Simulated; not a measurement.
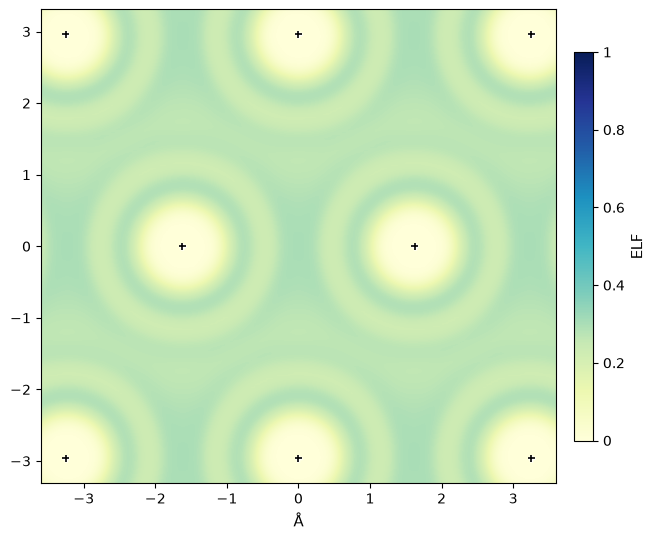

The electron localisation function on a plane through atoms (crosses mark nuclei in the plane).

The calculation used Kohn-Sham DFT of a periodic cell, PBE0, built-in PAW.

Candidates:
A. CdSe, a = 5.67 Å, b = 5.67 Å, c = 5.67 Å, α = 90.00°, β = 90.00°, γ = 90.00°. Space group Fm-3m; a cell that goes back to a database of computed crystals (as listed there, or changed since), not necessarily the ambient phase.
B. In, a = 3.25 Å, b = 3.25 Å, c = 4.95 Å, α = 90.00°, β = 90.00°, γ = 90.00°. Space group I4/mmm.

> Which system is this?

Candidate B: In on the (101̄) plane of the conventional cell, which holds In. In–In (3.25 Å): the ELF is about 0.30 at the midpoint: no localised pair shows between them. In–In (3.38 Å): the ELF is about 0.25 at the midpoint (no shared electron pair shows on this line).

Of two timed runs behind this (PBE0 single point), the shorter took 7.1 s of wall time and the longer 8.6 s, on 2 threads of AMD EPYC 9R45 (Zen 5) or Intel Xeon Platinum 8488C (Sapphire Rapids). The hosts were shared, and the program was a development build.
